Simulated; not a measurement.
**What a change does: single-point calculation on FeCo3**

System: FeCo3 (4 atoms in the cell).
Method of run 1: DFT PBEsol, scalar-relativistic, plane waves, PAW, no spin polarisation.

The structure derives from a Materials Project entry. Text and figures count atoms from 1; the logs count them from 0 in places.

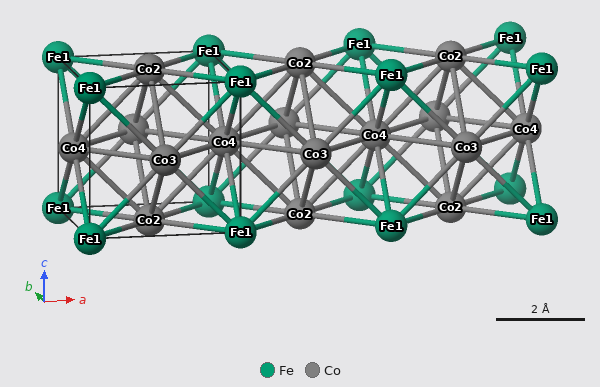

The structure as given in the input (ball-and-stick view of the cell of the calculation, repeated 3 × 1 × 1, seen slightly off an axis; atoms are numbered from 1 in the order of the input). An atom can appear more than once, as a periodic image. Near neighbours in the periodic cell (some may lie outside the picture): Fe has 12 Co at 2.50 Å; Co has 8 Co at 2.50 Å and 4 Fe at 2.50 Å.

Input, run 1:
```yaml
crystal:
  lattice:
    - [3.53570262, 0.0, 0.0]
    - [0.0, 3.53570262, 0.0]
    - [0.0, 0.0, 3.53570262]
  atoms:
    - { symbol: Fe, position: [0.0, 0.0, 0.0] }
    - { symbol: Co, position: [0.5, 0.5, 0.0] }
    - { symbol: Co, position: [0.5, 0.0, 0.5] }
    - { symbol: Co, position: [0.0, 0.5, 0.5] }
basis:
  ecutwfc: 420
kpoints:
  mp_grid: { grid: [12, 12, 12] }
hamiltonian:
  xc: pbesol
scf:
  occupations: { method: gaussian, width: 0.1 }
  lower_state_search: "off"
output:
  forces: true
  stress: true
  eigenvalues: true
```

Command:
```bash
dft run input.yaml --threads 1 --pin off --max-ram 2560MiB --backend cpu --events-out ev --progress --plain --runs-dir out
```

Hardware: 1 thread of Intel Xeon @ 2.50GHz (Skylake/Cascade Lake), 192 GiB of memory available, shared host.

Output, shortened to warnings, some set-up lines, iterations and results (run 1):
```
Basis set: ecut = 420 eV, 847 PW (Γ), exchange–correlation on 48×48×48 points (8 copies of the dense FFT grid, shifted against one another)
Symmetry: 48 space group operations
k-points: 84 of 1728
Initial density: superposition of atomic densities (neutral atoms: chi_scale 0, normalization atom), corrected by the library's trained network
[...]
SCF iter   1: F=—  HF=-19726.927452 eV  |F-HF|=—  |Δ(HF+E_count)|=         —  Δρ=2.69e-2  dr2=1.88e-1  ethr=1.77e-3  ⟨swp⟩=4.8  Hψ=10189  notcnv=0
SCF iter   2: F=—  HF=-19726.904320 eV  |F-HF|=—  |Δ(HF+E_count)|=   2.31e-2  Δρ=6.70e-3  dr2=1.58e-2  ethr=2.81e-4  ⟨swp⟩=2.7  Hψ=5955  notcnv=0  defer=50
SCF iter   3: F=—  HF=-19726.902872 eV  |F-HF|=—  |Δ(HF+E_count)|=   1.45e-3  Δρ=2.10e-3  dr2=1.94e-3  ethr=2.36e-5  ⟨swp⟩=1.0  Hψ=3394  notcnv=0  defer=50
SCF iter   4: F=—  HF=-19726.902640 eV  |F-HF|=—  |Δ(HF+E_count)|=   2.31e-4  Δρ=4.28e-4  dr2=2.24e-5  ethr=2.90e-6  ⟨swp⟩=2.1  Hψ=3881  notcnv=0  defer=50
SCF iter   5: F=—  HF=-19726.902461 eV  |F-HF|=—  |Δ(HF+E_count)|=   1.79e-4  Δρ=9.10e-5  dr2=1.36e-6  ethr=3.34e-8  ⟨swp⟩=2.0  Hψ=6215  notcnv=0  defer=50
SCF iter   6: F=—  HF=-19726.902461 eV  |F-HF|=—  |Δ(HF+E_count)|=   2.45e-7  Δρ=4.10e-5  dr2=5.07e-7  ethr=1.49e-10  ⟨swp⟩=7.6  Hψ=15388  notcnv=0
SCF iter   7: F=—  HF=-19726.902461 eV  |F-HF|=—  |Δ(HF+E_count)|=   2.74e-8  Δρ=2.53e-5  dr2=2.62e-7  ethr=7.57e-10  ⟨swp⟩=1.0  Hψ=3394  notcnv=0
SCF iter   8: F=-19726.902461 eV  HF=-19726.902461 eV  |F-HF|=1.16e-10  |Δ(HF+E_count)|=   1.86e-8  Δρ=2.73e-6  dr2=1.78e-9  ethr=1.49e-10  ⟨swp⟩=3.0  Hψ=11952  notcnv=0
SCF 1 converged in 8 iterations: F = -19726.902461 eV  dr2 = 1.78e-9
SCF converged after 8 iterations
Free energy (F): -19726.902461 eV
Harris-Foulkes:  -19726.902461 eV  (|F-HF|=1.16e-10)
Internal energy: -19726.858169 eV  (E = F + TS)
E sigma→0 (E₀):  -19726.880315 eV
Entropy (-TS):   -0.044292 eV (-11.073 meV/atom)
Fermi energy:    18.233111 eV
--- Per-component energies (eV) ---
  E_band       = -963.891692
  E_kinetic    = 1712.373929
  E_local      = -10600.530284  (includes V_loc(G=0)·N_el)
  E_nonlocal   = 1577.844294
  E_hartree    = 4429.884720
  E_xc         = -590.331815
  E_vxc        = -764.929375  (∫ρ·V_xc dr)
  E_paw        = -5775.797281  (= ΣΔE_a)
  E_vpaw       = -1748.420520  (= ΣTr[D̂ρ^β])
  E_aug_tail   = 0.000982  (compensation charges beyond the density's cutoff)
  E_ewald      = -10481.047173
  E_core_change = 0.744459  (= ΣΔE_core)
  E_smearing   = -0.044292  (= −TS)
  E_closure    = -0.000000  (closes the sum)
  Σ components = -19726.902461   (vs F -19726.902461, Δ=0.00e0)
--- Forces (eV/Å), atoms counted from 1 ---
  atom   1  Fe    -0.00000000     0.00000000     0.00000000
  atom   2  Co    -0.00000000     0.00000000     0.00000000
  atom   3  Co     0.00000000    -0.00000000     0.00000000
  atom   4  Co     0.00000000     0.00000000     0.00000000
  max |Σ_I F_I| component: 1.44e-28 eV/Å
--- Stress (GPa, compression-positive) ---
      -25.772143       0.000000       0.000000
        0.000000     -25.772143       0.000000
        0.000000       0.000000     -25.772143
  P = ⅓ Tr σ = -25.7721 GPa (-257.721 kbar)
```

For run 2 the input was changed thus:
```diff
+magnetization:
+  spin_polarized: true
+  initial_magnetization: 15.0
+  spin_locking: { lock_magnetization: hard }
```

What does this change do to the results?

The total moment is fixed by the input in run 2, so the state need not be the lowest. With the same functional and potentials, run 2 lies 3444.0 meV per atom higher. The pressure goes from −25.77 to 71.70 GPa. With spin allowed, the absolute moment of the cell comes to 15.00 μB. The SCF takes 11 iterations against 8. On the same kind of shared host run 2 took about 1.8 times as long. The two runs start from different initial densities, which also moves the count.

Output, shortened to warnings, some set-up lines, iterations and results (run 2):
```
Warning: output.stress: scf.convergence.dr2_threshold = 1e-7 eV (the SCF's general default) is looser than the 4e-10 eV advised for a printed stress (1e-10 eV for each atom of the cell: 4). What an SCF threshold leaves in a stress goes as its square root, and in the free energy as the threshold itself, and one threshold admits the most on a small cell: of the crystals measured, under no hybrid …
Basis set: ecut = 420 eV, 847 PW (Γ), exchange–correlation on 48×48×48 points (8 copies of the dense FFT grid, shifted against one another)
Symmetry: 48 space group operations
k-points: 84 of 1728
Initial density: superposition of atomic densities (chi_scale 0.1, normalization cell)
[...]
SCF iter   1: F=—  HF=-19713.797698 eV  |F-HF|=—  |Δ(HF+E_count)|=         —  Δρ=9.14e-2 (↑9.14e-2 ↓8.30e-2)  dr2=7.48e0  dr2_m=4.96e-1  M=15.000 μB ∫|m|=15.000 μB  β_m=0.30  …
SCF iter   2: F=—  HF=-19713.167640 eV  |F-HF|=—  |Δ(HF+E_count)|=   6.30e-1  Δρ=6.52e-2 (↑4.96e-2 ↓6.52e-2)  dr2=1.77e0  dr2_m=8.77e-1  M=15.000 μB ∫|m|=15.000 μB  β_m=0.39  …
SCF iter   3: F=—  HF=-19713.105653 eV  |F-HF|=—  |Δ(HF+E_count)|=   6.20e-2  Δρ=3.54e-2 (↑3.54e-2 ↓2.13e-2)  dr2=4.52e-1  dr2_m=2.14e-1  M=15.000 μB ∫|m|=15.000 μB  β_m=0.55 …
SCF iter   4: F=—  HF=-19713.144478 eV  |F-HF|=—  |Δ(HF+E_count)|=   3.88e-2  Δρ=3.31e-2 (↑7.93e-3 ↓3.31e-2)  dr2=4.67e-1  dr2_m=1.29e-1  M=15.000 μB ∫|m|=15.000 μB  β_m=0.57 …
SCF iter   5: F=—  HF=-19713.128472 eV  |F-HF|=—  |Δ(HF+E_count)|=   1.60e-2  Δρ=1.42e-2 (↑2.80e-3 ↓1.42e-2)  dr2=9.34e-2  dr2_m=1.56e-2  M=15.000 μB ∫|m|=15.000 μB  β_m=0.79 …
SCF iter   6: F=—  HF=-19713.127071 eV  |F-HF|=—  |Δ(HF+E_count)|=   1.40e-3  Δρ=5.17e-3 (↑8.14e-4 ↓5.17e-3)  dr2=1.19e-2  dr2_m=2.12e-3  M=15.000 μB ∫|m|=15.000 μB  β_m=0.89 …
SCF iter   7: F=—  HF=-19713.126471 eV  |F-HF|=—  |Δ(HF+E_count)|=   5.99e-4  Δρ=3.44e-4 (↑3.22e-4 ↓3.44e-4)  dr2=9.73e-5  dr2_m=3.93e-6  M=15.000 μB ∫|m|=15.000 μB  β_m=0.86 …
SCF iter   8: F=—  HF=-19713.126448 eV  |F-HF|=—  |Δ(HF+E_count)|=   2.36e-5  Δρ=3.32e-4 (↑5.50e-5 ↓3.32e-4)  dr2=6.05e-5  dr2_m=1.07e-5  M=15.000 μB ∫|m|=15.000 μB  β_m=0.93 …
SCF iter   9: F=—  HF=-19713.126444 eV  |F-HF|=—  |Δ(HF+E_count)|=   3.75e-6  Δρ=7.41e-5 (↑3.38e-5 ↓7.41e-5)  dr2=4.42e-6  dr2_m=3.54e-7  M=15.000 μB ∫|m|=15.000 μB  β_m=0.82 …
SCF iter  10: F=—  HF=-19713.126443 eV  |F-HF|=—  |Δ(HF+E_count)|=   4.75e-7  Δρ=1.77e-5 (↑9.32e-6 ↓1.77e-5)  dr2=3.04e-7  dr2_m=1.70e-8  M=15.000 μB ∫|m|=15.000 μB  β_m=0.87 …
SCF iter  11: F=-19713.126443 eV  HF=-19713.126443 eV  |F-HF|=1.38e-8  |Δ(HF+E_count)|=   2.06e-8  Δρ=4.87e-6 (↑2.02e-6 ↓4.87e-6)  dr2=1.58e-8  dr2_m=1.59e-9  M=15.000 μB …
SCF 1 converged in 11 iterations: F = -19713.126443 eV  dr2 = 1.58e-8
SCF converged after 11 iterations
Stability checked in part: among states of this total moment the steps that led to this state did not find it unstable. No probe was made; neither looks for a lower state of another moment (fixed_total_moment; see scf.lower_state_search)
Magnetization: 15.0000 μB (41.0000 up, 26.0000 down)
Absolute magnetization: 15.0000 μB (∫|ρ↑−ρ↓|, with the PAW one-centre terms)
Spin contamination: 0.0206 ħ² per cell (⟨S²⟩ above its minimum at these occupations)
Per-site moments (μB) at R_I (Å): [(4.111644164945998, 1.0312992107801802), (3.159288631558352, 1.0312992107801802), (3.159288631558348, 1.0312992107801802), (3.159288631558349, 1.0312992107801802)]
Free energy (F): -19713.126443 eV
Harris-Foulkes:  -19713.126443 eV  (|F-HF|=1.38e-8)
Internal energy: -19713.102834 eV  (E = F + TS)
E sigma→0 (E₀):  -19713.114639 eV
Entropy (-TS):   -0.023609 eV (-5.902 meV/atom)
Fermi energy:    21.498733 (↑ 25.439629, ↓ 17.557837) eV
--- Per-component energies (eV) ---
  E_band       = -996.916722
  E_kinetic    = 1700.778856
  E_local      = -10520.617579  (includes V_loc(G=0)·N_el)
  E_nonlocal   = 1576.188123
  E_hartree    = 4370.311209
  E_xc         = -593.060031
  E_vxc        = -768.548825  (∫ρ·V_xc dr)
  E_paw        = -5766.401679  (= ΣΔE_a)
  E_vpaw       = -1725.337399  (= ΣTr[D̂ρ^β])
  E_aug_tail   = 0.000979  (compensation charges beyond the density's cutoff)
  E_ewald      = -10481.047173
  E_core_change = 0.744459  (= ΣΔE_core)
  E_smearing   = -0.023609  (= −TS)
  E_closure    = 0.000000  (closes the sum)
  Σ components = -19713.126443   (vs F -19713.126443, Δ=0.00e0)
--- Forces (eV/Å), atoms counted from 1 ---
  atom   1  Fe     0.00000000     0.00000000     0.00000000
  atom   2  Co     0.00000000     0.00000000     0.00000000
  atom   3  Co     0.00000000    -0.00000000    -0.00000000
  atom   4  Co     0.00000000    -0.00000000    -0.00000000
  max |Σ_I F_I| component: 1.66e-28 eV/Å
--- Stress (GPa, compression-positive) ---
       71.701273       0.000000       0.000000
        0.000000      71.701273       0.000000
        0.000000       0.000000      71.701273
  P = ⅓ Tr σ = 71.7013 GPa (717.013 kbar)
```

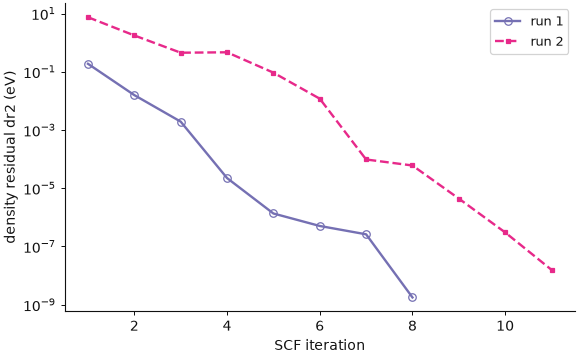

Convergence of the two runs: density residual dr2 against the SCF iteration. Run 1 takes 8 iterations in all, and run 2 takes 11.

The two runs side by side:

```csv
quantity,run 1,run 2
outcome,converged,converged
free energy per atom (eV),−4931.7256,−4928.2816
"energy per atom, smearing taken to zero (eV)",−4931.7201,−4928.2787
gap on the mesh (eV),0.00,0.00
pressure (GPa),−25.77,71.70
largest force (eV/Å),0.000,0.000
SCF iterations,8,11
irreducible k-points,84,84
plane waves at Γ,847,847
net moment of the cell (μB),–,15.00
absolute moment of the cell (μB),–,15.00
wall time (shared host),13 s,23 s
```

For run 1: The run has no spin polarisation, so a magnetic state may lie lower. The cell is under a tension of 26 GPa at this level, so it is not at its volume of zero pressure. For run 2: Warnings: the SCF threshold is looser than advised for the printed stress. The cell is under a pressure of 72 GPa at this level, so it is not at its volume of zero pressure.
